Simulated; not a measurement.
The calculation's input:

```
crystal:
  lattice:
    - [5.7317610629, -5.7317610629, 5.7317610629]
    - [-5.7317610629, 5.7317610629, 5.7317610629]
    - [-5.7317610629, -5.7317610629, -5.7317610629]
  atoms:
    - { symbol: Zn, position: [0.25, 0.75, 0.0], spin: 0.2 }
    - { symbol: Zn, position: [0.5, 0.75, 0.75] }
    - { symbol: Zn, position: [0.75, 0.75, 0.5] }
    - { symbol: Zn, position: [0.0, 0.0, 1.0], spin: 0.2 }
    - { symbol: Zn, position: [0.25, 0.0, 0.75], spin: 0.2 }
    - { symbol: Zn, position: [0.0, 0.75, 0.25] }
    - { symbol: Zn, position: [0.75, 0.25, 0.0] }
    - { symbol: Zn, position: [0.5, 0.0, 0.5] }
    - { symbol: Zn, position: [0.75, 0.0, 0.25] }
    - { symbol: Zn, position: [0.0, 0.25, 0.75] }
    - { symbol: Zn, position: [0.5, 0.5, 0.0] }
    - { symbol: Zn, position: [0.25, 0.25, 0.5] }
    - { symbol: Zn, position: [0.75, 0.5, 0.75] }
    - { symbol: Zn, position: [0.5, 0.25, 0.25], spin: 0.2 }
    - { symbol: Zn, position: [0.0, 0.5, 0.5] }
    - { symbol: Zn, position: [0.25, 0.5, 0.25] }
    - { symbol: F, position: [0.25, 0.0, 0.0], spin: 0.2 }
    - { symbol: Se, position: [0.5, 0.0, 0.75] }
    - { symbol: Se, position: [0.75, 0.0, 0.5] }
    - { symbol: Se, position: [0.0, 0.25, 0.0] }
    - { symbol: Se, position: [0.25, 0.25, 0.75] }
    - { symbol: Se, position: [0.0, 0.0, 0.25] }
    - { symbol: Se, position: [0.75, 0.5, 0.0] }
    - { symbol: Se, position: [0.5, 0.25, 0.5] }
    - { symbol: Se, position: [0.75, 0.25, 0.25] }
    - { symbol: Se, position: [0.0, 0.5, 0.75] }
    - { symbol: Se, position: [0.5, 0.75, 0.0] }
    - { symbol: Se, position: [0.25, 0.5, 0.5] }
    - { symbol: Se, position: [0.75, 0.75, 0.75] }
    - { symbol: Se, position: [0.5, 0.5, 0.25] }
    - { symbol: Se, position: [0.0, 0.75, 0.5] }
    - { symbol: Se, position: [0.25, 0.75, 0.25] }
  host:
    lattice:
      - [0.0, 2.8658805314, 2.8658805314]
      - [2.8658805314, 0.0, 2.8658805314]
      - [2.8658805314, 2.8658805314, 0.0]
    atoms:
      - { symbol: Zn, position: [0.0, 0.0, 0.0] }
      - { symbol: Se, position: [0.75, 0.75, 0.75] }
basis:
  ecutwfc: 420
  xc_grid: 2
kpoints:
  mp_grid: { grid: [2, 2, 2], shift: [0.5, 0.5, 0.5] }
hamiltonian:
  xc: pbe
scf:
  occupations: { method: gaussian, width: 0.02 }
  lower_state_search: "off"
output:
  forces: true
  stress: false
  eigenvalues: true
  populations: true
  charged_corrections:
    defect_position: [0.25, 0.0, 0.0]
    epsilon: [[10.7895, 0.0, 0.0], [0.0, 10.7895, 0.0], [0.0, 0.0, 10.7895]]
  write_density: true
  write_potential: true
  elf: true
  volumetric_format: npy
magnetization:
  spin_polarized: true
relax:
  adjacent_minimum: "off"
  f_tol: 0.03
  max_steps: 40
```

Launched as:

```sh
dft run input.yaml --threads 8 --pin off --max-ram 16384MiB --backend cpu --events-out ev --progress --plain --runs-dir out
```

The fields are those of the run's last geometry, not of the input's.

Spin-polarised.

Computed with DFT PBE, scalar-relativistic, plane waves, PAW.

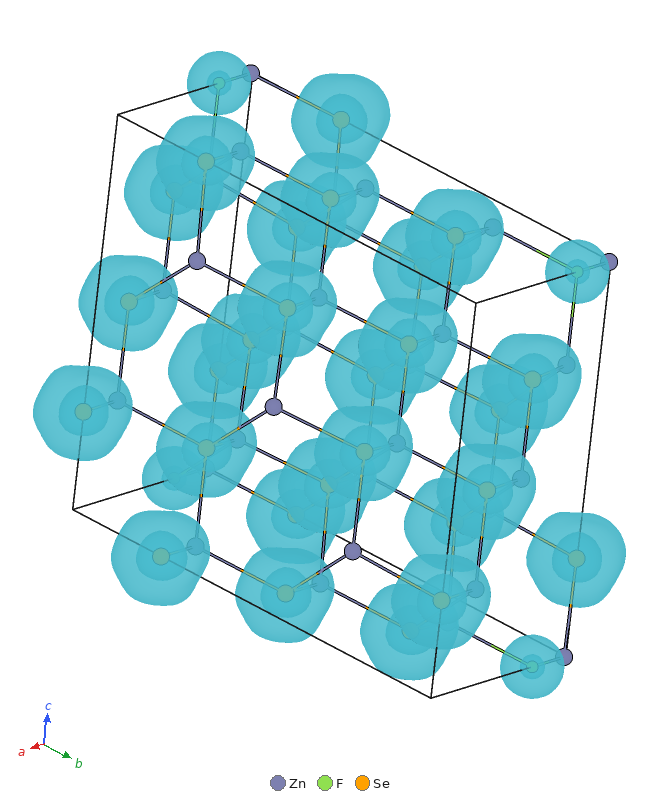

Zn$_{16}$Se$_{15}$F (cell with a defect). Isosurface of the electron localisation function at 0.7 (cyan), seen slightly off an axis. Only the valence region is drawn (cores and ρ < 0.01 e/Å³ removed). Sticks mark near contacts.

In a PAW calculation such maps are meaningful between the atoms, not at the nuclei.

Identify the bonds, lone pairs and shells in this picture.

Answer. The ELF exceeds this value in one region wrapped around F (its valence shell) and 15 regions wrapped around Se (the valence shell of each), counted in one cell of 32 atoms. Any copies at cell faces, edges or corners count once. Profiles from the grid: Zn–F (2.34 Å): the ELF is about 0.10 at the midpoint; no localised pair shows between them. Zn–Se (2.48 Å): the ELF is about 0.60 at the midpoint.

Does the calculation make it a metal, or give it a gap?

Answer. It has no gap at the Fermi level in this calculation.

Run time: the PBE relaxation behind this (32 atoms in its input) took 1.7 min of wall time on 8 threads of Arm Neoverse V1, with a peak memory of 3.9 GiB. The machine was shared, so the time is rough. The program was a development build.
